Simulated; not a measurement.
# Al$_{2}$Ga$_{6}$HN$_{8}$ (charge +1): nudged elastic band (part 2 of 2)

Al$_{2}$Ga$_{6}$HN$_{8}$ (defect cell, 17 atoms in the cell, total charge +1); DFT PBE, scalar-relativistic, plane waves, PAW, no spin polarisation; cutoff 420 eV, 2×2×2 k-mesh, Gaussian smearing of 0.02 eV. The structure derives from a Materials Project entry. It belongs to a series of runs on one base structure; here: climbing-image band for the jump of H by 3.20 A.

Geometry of the input (Å; fractional positions):
```
-5.1936  3.1954  0.0001
5.1936  3.1954  -0.0001
0.0039  -3.1954  -5.5322
Al 0.9100  0.9198  0.3368
Al 0.4169  0.4263  0.3371
Ga 0.8380  0.3353  0.6676
Ga 0.3320  0.8294  0.6675
Ga 0.2792  0.8973  0.1766
Ga 0.8341  0.3317  0.1659
Ga 0.4184  0.3953  0.8139
Ga 0.9058  0.9181  0.8241
N  0.0204  0.1423  0.6584
N  0.5159  0.6378  0.6585
N  0.5357  0.6241  0.1606
N  0.0334  0.1414  0.1750
N  0.6119  0.2183  0.8304
N  0.1024  0.7306  0.8333
N  0.6084  0.2477  0.3393
N  0.0911  0.7307  0.3392
H  0.4078  0.6778  0.0893
```

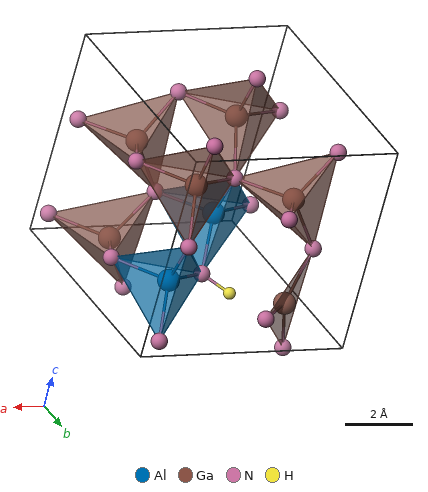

The starting structure (polyhedral view of the cell of the calculation, seen at an oblique angle; polyhedra are completed across the faces of the cell). An atom can appear more than once, as a periodic image.

```
SCF converged after 4 iterations
Free energy (F): -26879.912815 eV
Harris-Foulkes:  -26879.912816 eV  (|F-HF|=1.13e-8)
Internal energy: -26879.912815 eV  (E = F + TS)
E sigma→0 (E₀):  -26879.912815 eV
Fermi energy:    10.364298 eV
--- Per-component energies (eV) ---
  E_band       = -50.678313
  E_kinetic    = 1793.445529
  E_local      = -13362.843150  (includes V_loc(G=0)·N_el)
  E_nonlocal   = 2955.656492
  E_hartree    = 6126.130379
  E_xc         = -973.012400
  E_vxc        = -1016.385255  (∫ρ·V_xc dr)
  E_paw        = -13912.733666  (= ΣΔE_a)
  E_vpaw       = -2672.812290  (= ΣTr[D̂ρ^β])
  E_aug_tail   = -0.000512  (compensation charges beyond the density's cutoff)
  E_ewald      = -9506.555488
  E_smearing   = -0.000000  (= −TS)
  E_closure    = -0.000000  (closes the sum)
  E_deformation_potential = 17.509505  (in the stress; not in F)
  Σ components = -26879.912815   (vs F -26879.912815, Δ=0.00e0)
--- Forces (eV/Å), atoms counted from 1 ---
  atom   1  Al     0.00136289     0.00135181    -0.00061557
  atom   2  Al     0.00074429     0.00488303     0.00045678
  atom   3  Ga    -0.00141363    -0.00010942    -0.00104420
  atom   4  Ga    -0.00078457     0.00056295     0.00079612
  atom   5  Ga     0.00040395    -0.00134222    -0.00028703
  atom   6  Ga    -0.00311868     0.00190377     0.00056279
  atom   7  Ga     0.00051451     0.00005230    -0.00004483
  atom   8  Ga     0.00242826     0.00051023    -0.00141745
  atom   9  N      0.00060106    -0.00132733     0.00028343
  atom  10  N      0.00054694    -0.00149699    -0.00032710
  atom  11  N     -0.00180181    -0.00172773    -0.00021635
  atom  12  N      0.00055733    -0.00224342     0.00222968
  atom  13  N     -0.00018345     0.00000188     0.00000551
  atom  14  N     -0.00189988     0.00021323    -0.00008783
  atom  15  N      0.00030839    -0.00245164    -0.00015060
  atom  16  N      0.00017236    -0.00055280     0.00037319
  atom  17  H      0.00144003     0.00154274    -0.00057449
  max |Σ_I F_I| component: 2.30e-4 eV/Å
--- Band table (eV) ---
  k-point 0: bands = ["-6.5231", "-6.0590", "-5.9706", "-5.9008", "-5.7294", "-5.6818", "-5.5693", "-5.4069", "-4.2816", "-4.2736", "-4.2573", "-4.2471", "-4.2323", "-4.2001", "-4.1939", "-4.1872", "-4.1737", "-4.1617", "-4.1566", "-4.1234", "-4.1134", "-4.1075", "-4.0917", "-4.0661", "-4.0363", "-4.0210", "-4.0023", "-3.9452", "-3.9419", "-3.9090", "-3.8889", "-3.8017", "-3.6964", "-3.6131", "-3.0362", "-2.7891", "-2.4047", "-2.3193", "2.6035", "2.8306", "3.1526", "3.3112", "3.5685", "4.4035", "4.4816", "4.7005", "4.9466", "4.9833", "5.2074", "5.2260", "5.9906", "6.3432", "6.8447", "7.1081", "7.3040", "7.4829", "7.5168", "7.5832", "7.6332", "7.7841", "7.8309", "7.9292", "14.0358", "14.1645", "14.3181", "14.4741", "14.7196", "14.8940", "15.0842", "15.4533", "15.5130", "15.5991", "15.8589", "16.4212", "16.5087", "16.7163", "16.9528", "17.2118", "17.3725"]
  k-point 1: bands = ["-6.6577", "-6.0272", "-5.8512", "-5.7955", "-5.7514", "-5.7226", "-5.5957", "-5.4128", "-4.2922", "-4.2772", "-4.2576", "-4.2500", "-4.2294", "-4.2062", "-4.1857", "-4.1782", "-4.1747", "-4.1518", "-4.1468", "-4.1406", "-4.1175", "-4.1084", "-4.0881", "-4.0838", "-4.0718", "-4.0286", "-3.9986", "-3.9631", "-3.9349", "-3.9146", "-3.9001", "-3.7940", "-3.3791", "-3.2134", "-3.1466", "-3.0898", "-2.8332", "-2.2789", "2.6087", "2.7963", "3.3399", "3.5699", "3.6239", "3.8304", "4.1011", "4.2964", "4.9918", "5.6581", "5.9917", "6.2425", "6.4071", "6.5039", "6.6195", "6.8069", "6.8652", "7.0074", "7.2066", "7.2318", "7.2962", "7.3402", "8.2258", "8.3570", "13.0441", "13.7936", "13.9662", "14.3706", "14.4065", "14.5436", "15.1075", "15.4694", "16.1836", "16.4543", "16.5054", "16.5549", "16.7830", "16.9407", "17.1525", "17.3747", "17.8916"]
  k-point 2: bands = ["-6.7673", "-6.0819", "-5.8128", "-5.8009", "-5.7574", "-5.7018", "-5.5663", "-5.3850", "-4.2874", "-4.2692", "-4.2543", "-4.2530", "-4.2430", "-4.2409", "-4.2251", "-4.2093", "-4.1801", "-4.1593", "-4.1569", "-4.1345", "-4.0982", "-4.0841", "-4.0743", "-4.0710", "-4.0347", "-3.9987", "-3.9852", "-3.9720", "-3.9449", "-3.8840", "-3.8700", "-3.7023", "-3.4783", "-3.4182", "-3.0275", "-2.7121", "-2.5996", "-2.4411", "1.8770", "2.5950", "2.9146", "3.1629", "3.2466", "3.3538", "3.9887", "5.4067", "5.4459", "5.4840", "5.9542", "6.2215", "6.5692", "6.6413", "6.8665", "6.9922", "7.1058", "7.2500", "7.5030", "7.5864", "7.6284", "7.8351", "8.3069", "8.5765", "12.2414", "12.8061", "13.6069", "13.7003", "13.9814", "14.3053", "14.7736", "14.9554", "15.6877", "16.1685", "16.3142", "16.6001", "16.7703", "17.1430", "17.5683", "17.9120", "18.4013"]
  k-point 3: bands = ["-6.7694", "-6.0667", "-5.8424", "-5.8037", "-5.7676", "-5.6827", "-5.5599", "-5.3831", "-4.2869", "-4.2710", "-4.2568", "-4.2523", "-4.2463", "-4.2432", "-4.2372", "-4.2080", "-4.1848", "-4.1511", "-4.1417", "-4.1280", "-4.1103", "-4.0855", "-4.0766", "-4.0467", "-4.0421", "-4.0247", "-3.9849", "-3.9453", "-3.9440", "-3.8821", "-3.8693", "-3.7327", "-3.4630", "-3.3343", "-3.0560", "-2.7575", "-2.5923", "-2.4659", "1.8731", "2.6131", "2.9530", "3.1104", "3.3244", "3.3634", "3.9467", "5.3019", "5.4663", "5.5152", "5.8312", "6.1487", "6.5865", "6.7254", "6.8965", "7.0431", "7.1525", "7.4123", "7.4425", "7.5457", "7.6423", "7.8547", "8.2532", "8.5849", "12.1437", "12.8002", "13.4745", "13.6575", "14.0445", "14.3508", "14.9242", "14.9405", "15.6766", "15.8554", "16.2618", "16.7366", "16.8702", "17.1604", "17.7256", "18.0333", "18.2819"]
this run last wrote the band of iteration 10 to [file]
--- NEB band (7 images, 10 band iterations, 382 SCF iterations) ---
  forward barrier  = 1.058513 eV
  backward barrier = 1.058513 eV
  lagrangian_above_aufbau_ev (what the smearing adds, to first order; not taken off the barriers): saddle image +0.000000 eV, end points +0.000000 and +0.000000 eV
  climbing image's point = of an order that was not read
  energies are F+E_penalty+E_count in eV, relative to image 0
  image     s (Å)  Δ vs image 0  max|band force component| (eV/Å)
      0    0.0000      0.000000                                 —
      1    0.6342      0.060292                          1.660e-2
      2    1.2683      0.164399                          1.789e-2
  *   3    1.9024      1.058513                          5.470e-3
      4    2.5448      0.160706                          1.816e-2
      5    3.1873      0.057833                          2.249e-2
      6    3.8297     -0.000000                                 —
  climbing-image geometry (image 3):
  cell:  # Å, volume = 183.6203 Å³
    - [-5.1935949365, 3.1954201374, 0.00012838]
    - [5.1935949365, 3.1954201374, -0.00012838]
    - [0.0038890115, -3.1954201374, -5.5321586745]
  atoms:
    - { symbol: Al, position: [0.9015179772019555, 0.92328812430999, 0.3253819665911503] }
    - { symbol: Al, position: [0.4424288661079371, 0.42494371952410603, 0.3680562170203992] }
    - { symbol: Ga, position: [0.8314643334091025, 0.3355193503198777, 0.6674517427302987] }
    - { symbol: Ga, position: [0.3220035841218173, 0.836263324590094, 0.6587458245824748] }
    - { symbol: Ga, position: [0.3170444343502519, 0.8405064873084083, 0.16313792425368362] }
    - { symbol: Ga, position: [0.8221437319952183, 0.3456547281770066, 0.16314918831415282] }
    - { symbol: Ga, position: [0.4055586811542194, 0.41147957214222236, 0.8248306093970686] }
    - { symbol: Ga, position: [0.9128762127964543, 0.9187785517529007, 0.8248115159928844] }
    - { symbol: N, position: [0.009009476295074759, 0.13907447682652796, 0.6485352669991445] }
    - { symbol: N, position: [0.5187488694037794, 0.6519257340349301, 0.6711324163824861] }
    - { symbol: N, position: [0.48260781757609517, 0.6189042148037481, 0.16513166501037596] }
    - { symbol: N, position: [0.04573321737843789, 0.1820217614990675, 0.16514084018729508] }
    - { symbol: N, position: [0.5975623830439719, 0.22881775506790902, 0.8280799589390985] }
    - { symbol: N, position: [0.09878556800355381, 0.7300499722815692, 0.8280817636325851] }
    - { symbol: N, position: [0.60289065142815, 0.23001350595079015, 0.33335248754646335] }
    - { symbol: N, position: [0.0835154461989919, 0.7420740207871633, 0.32604021448245774] }
    - { symbol: H, position: [0.2175439548349866, 0.39454901592368674, 0.11256022383798006] }
```

## The last band as extended XYZ (Å, eV, eV/Å)
```
17
Lattice="-5.1936 3.1954 0.0001 5.1936 3.1954 -0.0001 0.0039 -3.1954 -5.5322" Properties=species:S:1:pos:R:3:forces:R:3 image=0 energy=-26880.97133
Al    0.0522    4.7707   -1.8634    0.0023  -0.0001  -0.0007
Al    0.0499    1.6175   -1.8647    0.0035   0.0006   0.0002
Ga   -2.6084    1.6159   -3.6934   -0.0013   0.0000   0.0040
Ga    2.5856    1.5779   -3.6930   -0.0011  -0.0007   0.0040
Ga    3.2111    3.1950   -0.9770    0.0005  -0.0007  -0.0060
Ga   -2.6086    3.1947   -0.9179   -0.0038   0.0000  -0.0040
Ga   -0.1172   -0.0006   -4.5025    0.0044  -0.0006  -0.0053
Ga    0.0666    3.1947   -4.5592    0.0065   0.0001   0.0033
N     0.6356   -1.5839   -3.6426   -0.0018  -0.0017   0.0010
N     0.6358    1.5823   -3.6428   -0.0013   0.0014   0.0009
N     0.4598    3.1931   -0.8883   -0.0116   0.0004  -0.0019
N     0.5619   -0.0008   -0.9683   -0.0002  -0.0004  -0.0004
N    -2.0406   -0.0008   -4.5941   -0.0008  -0.0005   0.0021
N     3.2659   -0.0007   -4.6100   -0.0027  -0.0003   0.0036
N    -1.8720    1.6517   -1.8770    0.0006   0.0017  -0.0010
N     3.3231    1.5421   -1.8765   -0.0001  -0.0017  -0.0006
H     1.4026    3.1834   -0.4940    0.0068   0.0026   0.0008
17
Lattice="-5.1936 3.1954 0.0001 5.1936 3.1954 -0.0001 0.0039 -3.1954 -5.5322" Properties=species:S:1:pos:R:3:forces:R:3 image=1 energy=-26880.91104
Al    0.0956    4.7732   -1.8388    0.0155  -0.0159   0.0038
Al   -0.0031    1.5751   -1.9035   -0.0039   0.0143   0.0190
Ga   -2.6029    1.6207   -3.7011   -0.0050   0.0011   0.0001
Ga    2.6120    1.5933   -3.6710   -0.0090  -0.0181  -0.0093
Ga    3.0460    3.2296   -0.9587    0.0684   0.0002   0.0021
Ga   -2.5869    3.2090   -0.9153   -0.0114  -0.0155  -0.0013
Ga   -0.0826    0.0170   -4.5046   -0.0129  -0.0137  -0.0032
Ga    0.0622    3.2048   -4.5838   -0.0046  -0.0055   0.0051
N     0.6428   -1.5834   -3.6417   -0.0116  -0.0050  -0.0017
N     0.6525    1.5996   -3.6528   -0.0070  -0.0128   0.0050
N     0.5252    3.1238   -0.9030   -0.0471  -0.0054   0.0013
N     0.6050    0.0081   -0.9718   -0.0074  -0.0155   0.0014
N    -2.0061    0.0075   -4.5923   -0.0195  -0.0109   0.0017
N     3.2707    0.0130   -4.6022   -0.0050  -0.0060  -0.0049
N    -1.8977    1.6498   -1.8818   -0.0026  -0.0050  -0.0020
N     3.3609    1.5675   -1.8437   -0.0062  -0.0117  -0.0090
H     1.3099    2.5909   -0.4988    0.0693   0.1253  -0.0080
17
Lattice="-5.1936 3.1954 0.0001 5.1936 3.1954 -0.0001 0.0039 -3.1954 -5.5322" Properties=species:S:1:pos:R:3:forces:R:3 image=2 energy=-26880.80693
Al    0.0835    4.7941   -1.8351   -0.0160  -0.0232  -0.0221
Al   -0.0281    1.5293   -1.9665    0.0393  -0.0543   0.0530
Ga   -2.5723    1.6196   -3.6936    0.0013  -0.0037  -0.0015
Ga    2.6580    1.6013   -3.6595   -0.0093  -0.0226  -0.0076
Ga    2.8017    3.2198   -0.9296    0.0593   0.0058  -0.0200
Ga   -2.5386    3.2068   -0.9189   -0.0465  -0.0248  -0.0158
Ga   -0.0170    0.0245   -4.5053   -0.0318   0.0098   0.0399
Ga    0.0464    3.2090   -4.6077    0.0079  -0.0266  -0.0332
N     0.6673   -1.5971   -3.6311   -0.0130  -0.0205  -0.0321
N     0.6875    1.6146   -3.6793   -0.0054  -0.0134   0.0246
N     0.7087    3.0514   -0.9067    0.0005   0.0099   0.0047
N     0.6582    0.0192   -0.9752   -0.0389  -0.1609  -0.0440
N    -1.9425    0.0105   -4.5957   -0.0225  -0.0108  -0.0060
N     3.2807    0.0156   -4.5975   -0.0006  -0.0137  -0.0127
N    -1.8916    1.6212   -1.8612    0.0340  -0.0113  -0.0120
N     3.3830    1.5870   -1.8201   -0.0297  -0.0259  -0.0149
H     1.0186    2.1402   -0.4818    0.0715   0.3861   0.0997
17
Lattice="-5.1936 3.1954 0.0001 5.1936 3.1954 -0.0001 0.0039 -3.1954 -5.5322" Properties=species:S:1:pos:R:3:forces:R:3 image=3 energy=-26879.91281
Al    0.1143    4.7913   -1.8001    0.0014   0.0014  -0.0006
Al   -0.0894    1.5955   -2.0361    0.0007   0.0049   0.0005
Ga   -2.5731    1.5962   -3.6924   -0.0014  -0.0001  -0.0010
Ga    2.6734    1.5962   -3.6444   -0.0008   0.0006   0.0008
Ga    2.7193    3.1776   -0.9026    0.0004  -0.0013  -0.0003
Ga   -2.4741    3.2103   -0.9025   -0.0031   0.0019   0.0006
Ga    0.0340   -0.0249   -4.5631    0.0005   0.0001   0.0000
Ga    0.0339    3.2173   -4.5630    0.0024   0.0005  -0.0014
N     0.6780   -1.5992   -3.5878    0.0006  -0.0013   0.0003
N     0.6943    1.5962   -3.7128    0.0005  -0.0015  -0.0003
N     0.7085    2.9921   -0.9136   -0.0018  -0.0017  -0.0002
N     0.7085    0.2001   -0.9136    0.0006  -0.0022   0.0022
N    -1.9119   -0.0054   -4.5810   -0.0002   0.0000   0.0000
N     3.2818    0.0024   -4.5812   -0.0019   0.0002  -0.0001
N    -1.9353    1.5963   -1.8441    0.0003  -0.0025  -0.0002
N     3.4216    1.5963   -1.8038    0.0002  -0.0006   0.0004
H     0.9197    1.5962   -0.6227    0.0014   0.0015  -0.0006
17
Lattice="-5.1936 3.1954 0.0001 5.1936 3.1954 -0.0001 0.0039 -3.1954 -5.5322" Properties=species:S:1:pos:R:3:forces:R:3 image=4 energy=-26880.81062
Al    0.0827    4.7896   -1.8360   -0.0137   0.0235  -0.0163
Al   -0.0262    1.6624   -1.9648    0.0341   0.0566   0.0494
Ga   -2.5723    1.5731   -3.6937    0.0021   0.0055  -0.0017
Ga    2.6578    1.5921   -3.6602   -0.0105   0.0193  -0.0096
Ga    2.6544    3.1818   -0.9197   -0.0458   0.0248  -0.0118
Ga   -2.3911    3.1682   -0.9307    0.0612  -0.0079  -0.0202
Ga    0.0463   -0.0159   -4.6081    0.0092   0.0270  -0.0325
Ga   -0.0181    3.1672   -4.5044   -0.0345  -0.0100   0.0418
N     0.6670   -1.6012   -3.6319   -0.0120   0.0179  -0.0324
N     0.6874    1.5779   -3.6786   -0.0042   0.0117   0.0221
N     0.6577    3.1748   -0.9756   -0.0337   0.1488  -0.0414
N     0.7089    0.1389   -0.9072   -0.0042  -0.0027   0.0029
N    -1.9129   -0.0179   -4.5982   -0.0016   0.0128  -0.0136
N     3.2502   -0.0130   -4.5962   -0.0203   0.0106  -0.0087
N    -1.8903    1.5715   -1.8618    0.0318   0.0085  -0.0105
N     3.3822    1.6062   -1.8209   -0.0280   0.0245  -0.0133
H     1.0198    1.0464   -0.4767    0.0698  -0.3707   0.0958
17
Lattice="-5.1936 3.1954 0.0001 5.1936 3.1954 -0.0001 0.0039 -3.1954 -5.5322" Properties=species:S:1:pos:R:3:forces:R:3 image=5 energy=-26880.91350
Al    0.0953    4.8108   -1.8391    0.0125   0.0157   0.0020
Al   -0.0030    1.6165   -1.9028   -0.0020  -0.0165   0.0186
Ga   -2.6033    1.5725   -3.7007   -0.0080  -0.0004  -0.0021
Ga    2.6111    1.5998   -3.6709   -0.0075   0.0169  -0.0065
Ga    2.6056    3.1797   -0.9150   -0.0104   0.0102  -0.0008
Ga   -2.1400    3.1590   -0.9578    0.0657   0.0060   0.0013
Ga    0.0627   -0.0117   -4.5826   -0.0034   0.0026   0.0073
Ga   -0.0832    3.1763   -4.5051   -0.0129   0.0163  -0.0041
N     0.6424   -1.6148   -3.6416   -0.0099   0.0051  -0.0018
N     0.6520    1.5938   -3.6523   -0.0068   0.0128   0.0045
N     0.6033    3.1846   -0.9715   -0.0084   0.0161   0.0012
N     0.5211    0.0674   -0.9026   -0.0470   0.0117   0.0018
N    -1.9228   -0.0153   -4.6011   -0.0039   0.0060  -0.0044
N     3.1864   -0.0098   -4.5921   -0.0181   0.0106   0.0013
N    -1.8982    1.5431   -1.8815   -0.0017   0.0032  -0.0023
N     3.3601    1.6259   -1.8438   -0.0058   0.0115  -0.0080
H     1.3140    0.5917   -0.5043    0.0675  -0.1276  -0.0080
17
Lattice="-5.1936 3.1954 0.0001 5.1936 3.1954 -0.0001 0.0039 -3.1954 -5.5322" Properties=species:S:1:pos:R:3:forces:R:3 image=6 energy=-26880.97133
Al    0.0499    4.8129   -1.8647    0.0035   0.0006   0.0002
Al    0.0522    1.5752   -1.8634    0.0023  -0.0001  -0.0007
Ga   -2.6080    1.5779   -3.6929   -0.0011  -0.0007   0.0040
Ga    2.5852    1.6159   -3.6936   -0.0013   0.0000   0.0040
Ga    2.5849    3.1947   -0.9180   -0.0038   0.0000  -0.0040
Ga   -1.9825    3.1950   -0.9769    0.0005  -0.0007  -0.0060
Ga    0.0666   -0.0007   -4.5592    0.0065   0.0001   0.0033
Ga   -0.1172    3.1948   -4.5025    0.0044  -0.0006  -0.0053
N     0.6358   -1.6131   -3.6428   -0.0013   0.0014   0.0009
N     0.6356    1.6116   -3.6426   -0.0018  -0.0017   0.0010
N     0.5619    3.1947   -0.9683   -0.0002  -0.0004  -0.0004
N     0.4598   -0.0023   -0.8883   -0.0116   0.0004  -0.0019
N    -1.9277   -0.0007   -4.6099   -0.0027  -0.0003   0.0036
N     3.1530   -0.0008   -4.5942   -0.0008  -0.0005   0.0021
N    -1.8704    1.5421   -1.8763   -0.0001  -0.0017  -0.0006
N     3.3216    1.6517   -1.8771    0.0006   0.0017  -0.0010
H     1.4026   -0.0121   -0.4940    0.0068   0.0026   0.0008
```

## Key numbers

```tsv
quantity	value
outcome	converged
highest image above the start	1.058 eV
highest image above the end	1.058 eV
electrons treated	124
hardware	4 threads of AMD EPYC (Zen 3), 189 GiB of memory available, shared host
wall time	6 min (CPU time 12 min)
peak memory	1.1 GiB
```

## Remarks

The cell is charged and computed with a neutralising background, so its energy and pressure depend on the cell and aren't those of a real crystal. The mesh needn't hold the band edges, so the true gap of this method can differ. The k-point mesh may be coarse for a cell of this size, so the results may not be converged. The order of the saddle point was not checked.
